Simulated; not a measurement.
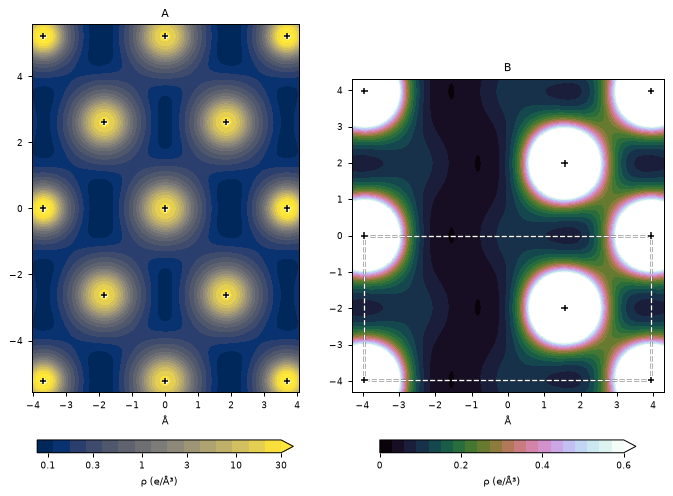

The valence electron density of 2 systems, each on a plane through atoms (crosses mark nuclei in the plane).

Computed with Kohn-Sham DFT of a periodic cell, r2SCAN, built-in PAW.

System 1: Sb, the (100) plane of the conventional cell. Space group I4/mcm; a cell that goes back to a database of computed crystals (as listed there, or changed since), not necessarily the ambient phase; computed pressure about 4 GPa in this cell.

System 2: GaSb3, the (011) plane of the conventional cell. Space group Fm-3m; a cell that goes back to a database of computed crystals (as listed there, or changed since), not necessarily the ambient phase.

```
CELL_PARAMETERS angstrom
7.38827 0.00000 0.00000
0.00000 7.38827 0.00000
0.00000 0.00000 7.38827
ATOMIC_POSITIONS crystal
Sb 0.50000 0.00000 0.00000
Sb 0.00000 0.50000 0.00000
Sb 0.00000 0.00000 0.50000
Sb 0.50000 0.50000 0.50000
Sb 0.75000 0.25000 0.25000
Sb 0.25000 0.75000 0.25000
Sb 0.25000 0.25000 0.75000
Sb 0.75000 0.75000 0.75000
Sb 0.25000 0.25000 0.25000
Sb 0.75000 0.75000 0.25000
Sb 0.75000 0.25000 0.75000
Sb 0.25000 0.75000 0.75000
Ga 0.00000 0.00000 0.00000
Ga 0.50000 0.50000 0.00000
Ga 0.50000 0.00000 0.50000
Ga 0.00000 0.50000 0.50000
```

Which map belongs to which system?

Panel A is system 2, GaSb3: the plane holds Sb and Ga. Sb–Sb (3.20 Å): ρ is about 0.22 e/Å³ halfway. Panel B is system 1, Sb: the plane holds Sb. Sb–Sb (3.11 Å): ρ is about 0.25 e/Å³ halfway.

Wall-clock times with 4 atoms in the input: r2SCAN single point, 13 s; r2SCAN cell relaxation, 18 s. They ran on 2 threads of Arm Neoverse V2. Launch command: `dft run input.yaml --threads 2 --pin off --max-ram 5632MiB --backend cpu --events-out ev --progress --plain --runs-dir out`. The times give a sense of scale, and aren't a controlled comparison. The hosts were shared, and the program was a development build.
